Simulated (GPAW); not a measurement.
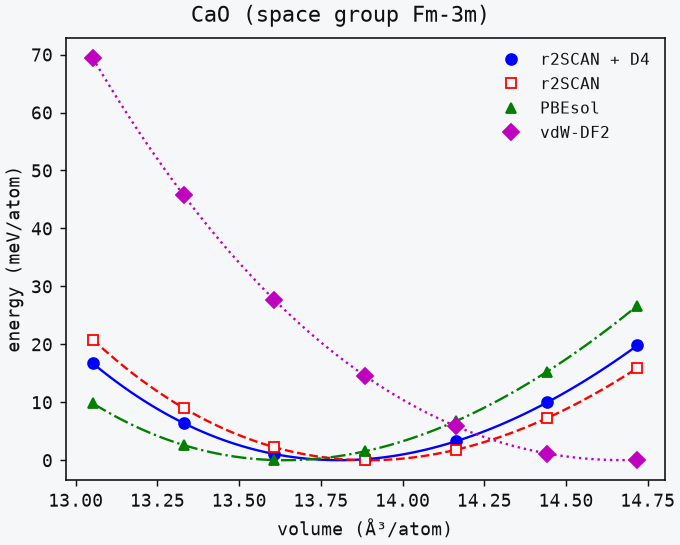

The figure shows the energy against volume, with one curve for each functional, for CaO (space group Fm-3m).

Method: PAW DFT in plane waves, on a grid or in atomic orbitals, no spin polarisation; energies at scaled volumes of the given cell, shape and fractions fixed, counted from the fit's minimum, third-order Birch-Murnaghan fit (GPAW 26.7.0). All runs: no spin polarisation.

| setting | value |
| --- | --- |
| occupations | Fermi–Dirac |
| smearing width | 0.05 eV |
| wave cutoff | 800 eV |

Settings that differ: r2SCAN + D4: k mesh 8×8×8, potentials GPAW-PAW-data-sets-(gpaw-data-1.2.1); r2SCAN: k mesh 10×10×10, potentials GPAW-PAW-data-sets-(gpaw-data-1.2.1); PBEsol: k mesh 10×10×10, potentials PAW-data-sets-made-by gpaw-setup-for-the-functional; vdW-DF2: k mesh 8×8×8, potentials GPAW-PAW-data-sets-(gpaw-data-1.2.1).

Question: Order the curves by fitted equilibrium volume, smallest first.

Answer: PBEsol 13.639, r2SCAN + D4 13.805, r2SCAN 13.896, vdW-DF2 14.671 Å³/atom.

Keep in mind: the fit and the printed pressures may not fully agree, or the minimum may lie near the end of the range (r2SCAN + D4, r2SCAN, vdW-DF2).

Wall time of the runs with 2 atoms in the input: vdW-DF2 equation of state, 91 s; PBEsol equation of state, 2.3 min; r2SCAN+D4 equation of state, 4.3 min; r2SCAN equation of state, 7.4 min. They ran on one thread of Arm Neoverse V2 or Intel Xeon Platinum 8488C (Sapphire Rapids). This isn't a like-for-like benchmark. The hosts were shared with other jobs, which can slow a run.
